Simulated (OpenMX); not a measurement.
## A series of single points on Cu

System: Cu (Fm-3m, 1 atom in the cell).
Method: Kohn-Sham DFT of a periodic cell, PBE, OpenMX 2013 PBE set, no spin polarisation (OpenMX 3.8.5).

The 7 runs differ only in the geometry, by an even scaling of the cell at fixed fractional positions. The structure derives from an entry of the Crystallography Open Database.

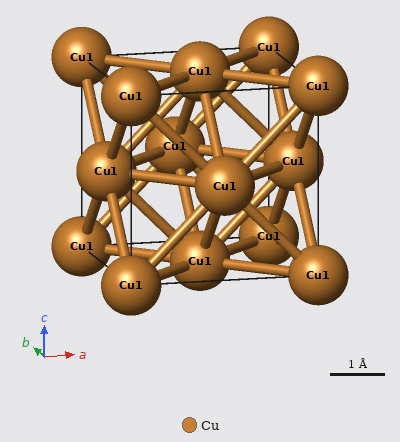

Figure 1. The structure of run 4 (ball-and-stick view of the cell 4 times as large as that of the calculation, set on its symmetry axes, seen slightly off an axis; atoms are numbered from 1 in the order of the input).

## Input of run 4
```
System.CurrrentDirectory             ./
System.Name                          Cu
DATA.PATH                            ./DFT_DATA13
level.of.stdout                      1
level.of.fileout                     1
Species.Number                       1
<Definition.of.Atomic.Species
  Cu  Cu6.0H-s3p2d1          Cu_PBE13H
Definition.of.Atomic.Species>

Atoms.Number                         1
Atoms.SpeciesAndCoordinates.Unit     FRAC
<Atoms.SpeciesAndCoordinates
    1  Cu    0.0000000000    0.0000000000    0.0000000000   9.500  9.500
Atoms.SpeciesAndCoordinates>

Atoms.UnitVectors.Unit               Ang
<Atoms.UnitVectors
     0.0000000000    1.8075000000    1.8075000000
     1.8075000000    0.0000000000    1.8075000000
     1.8075000000    1.8075000000    0.0000000000
Atoms.UnitVectors>

scf.XcType                           GGA-PBE
scf.SpinPolarization                 off
scf.ElectronicTemperature            580.226
scf.energycutoff                     350.0
scf.maxIter                          100
scf.EigenvalueSolver                 band
scf.Kgrid                            13 13 13
scf.Mixing.Type                      rmm-diisk
scf.Init.Mixing.Weight               0.05
scf.Min.Mixing.Weight                0.001
scf.Max.Mixing.Weight                0.3
scf.Mixing.History                   25
scf.Mixing.StartPulay                8
scf.criterion                        1.0e-8
scf.stress.tensor                    on
MD.Type                              nomd
```

Command:
```bash
openmx Cu.dat -nt 1 > Cu.std
```

Lattice vectors (Å) and fractional positions of run 4:
```
   0.000000    1.807500    1.807500
   1.807500    0.000000    1.807500
   1.807500    1.807500    0.000000
Cu  0.000000  0.000000  0.000000
```

Run 2 has the same physical settings and fractional positions; its lattice vectors (Å) are:
```
   0.000000    1.783071    1.783071
   1.783071    0.000000    1.783071
   1.783071    1.783071    0.000000
```

## Results, with one run withheld

```tsv
run	volume per atom (Å³)	free energy per atom, from the lowest run given (meV)
1	11.102	60.29
2	11.338	?
3	11.574	21.68
4	11.810	9.87
5	12.047	3.51
6	12.283	0.00
7	12.519	0.05
```

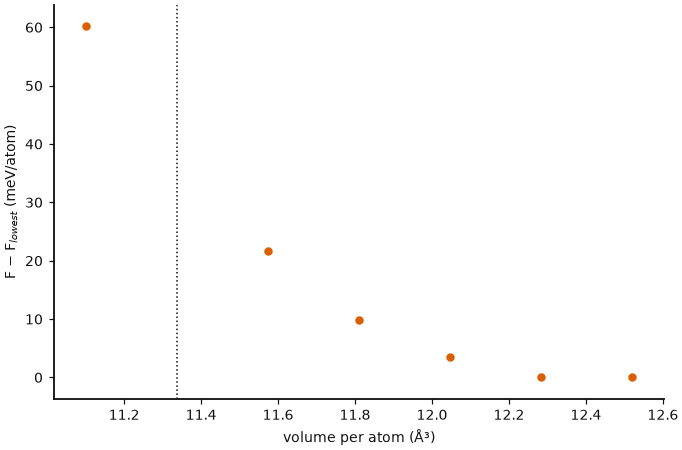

Figure 2. Free energy per atom of the runs given; the dotted line marks run 2.

Fit the runs given and predict run 2.

A cubic polynomial in V^(−2/3) (the Birch–Murnaghan form), fitted to the 6 runs given, misses them by at most 0.34 meV per atom. With x = V^(−2/3) − 0.19214 Å⁻², it reads F = 7.9454 + 3087.1 x + 3.0269e+05 x² + 2.5747e+06 x³ (meV per atom). At run 2 it gives 37.93 meV per atom, and the run itself gives 38.61. The fit has its minimum at 12.400 Å³ per atom, where V d²F/dV² gives 104 GPa: the bulk modulus at this level, since symmetry fixes the shape and the positions.

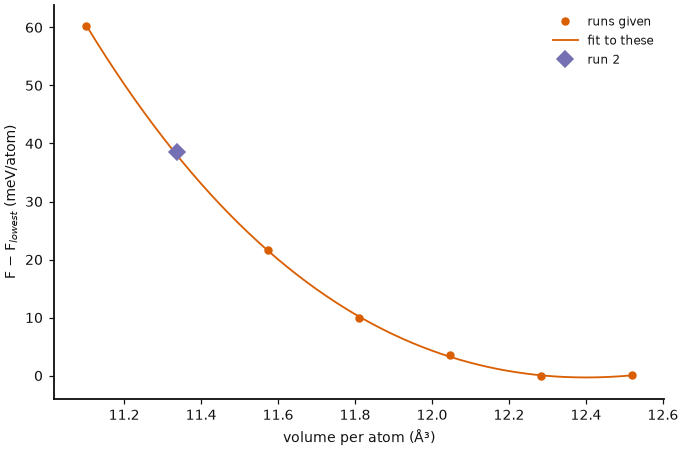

Figure 3. The fit and the withheld run.

## Some lines of the output (run 2)
```
[...]
  Cell_Volume =     76.512546050237 (Bohr^3)
        Total energy (Hartree) at MD = 1
   kloop=0
   kloop=1
   kloop=1098
```

Notes: With a small basis of atomic orbitals these values can differ much from converged plane-wave results.

Cost: 7 timed runs behind this (PBE single point) needed 22 to 26 s of wall time each (median 24 s), on one thread of Arm Neoverse V1. The hosts were shared with other jobs, which can slow a run.
